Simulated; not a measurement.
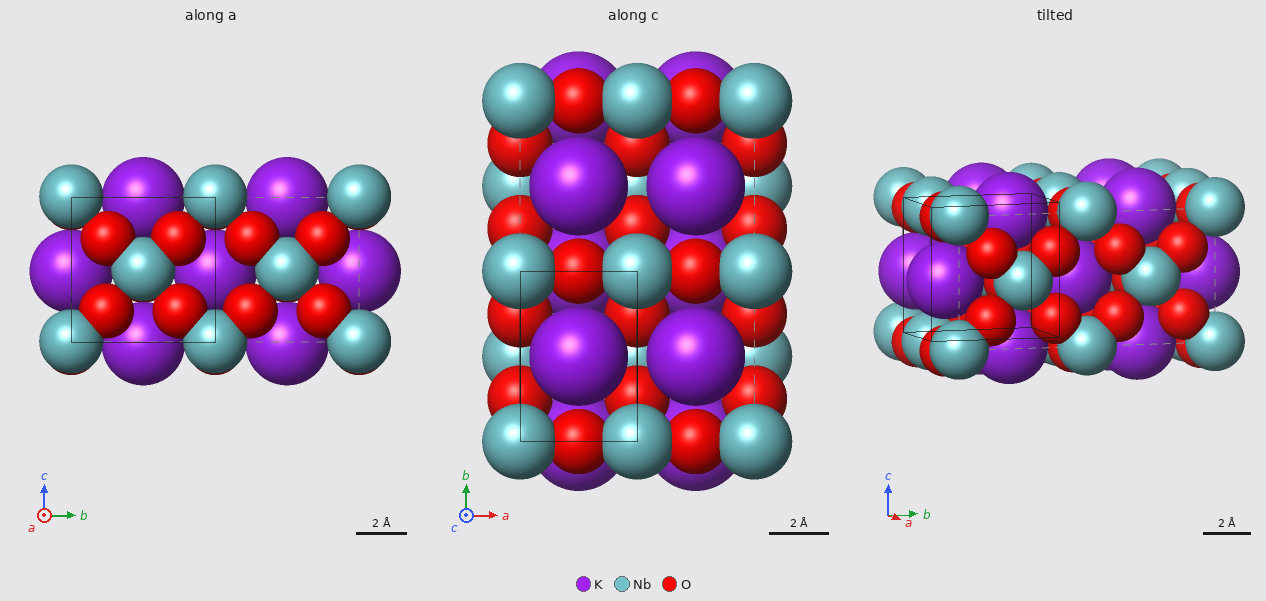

Space-filling representation of a periodic structure, projected along the a axis, along the c axis and slightly off an axis. Shown are 2×2×1 repeats of the conventional unit cell, one of them outlined in solid lines.

Summary of the structure:

The solid is KNbO₃. It is base-centred orthorhombic, space group Amm2 (No. 38). It has 10 atoms to the cell (2 K, 2 Nb, 6 O). About every K there are twelve O in a distorted cuboctahedral arrangement at about 2.8 to 3.1 Å. The Nb atoms are each bonded to six O in a distorted octahedral arrangement at about 1.9 to 2.3 Å. Around each O lie four K and two Nb in a distorted octahedral arrangement (about 2.8 to 3.1 Å to K, 1.9 to 2.3 Å to Nb).

The model was built from a structure as deposited in the Crystallography Open Database. Earlier steps of the study may have refined or changed the cell and positions. It was the input of a calculation with the program.

Cost: the run behind this (5 atoms in its input, 2 SCF iterations) took 1.8 min of wall time on one thread (processor not recorded). The program was a development build.
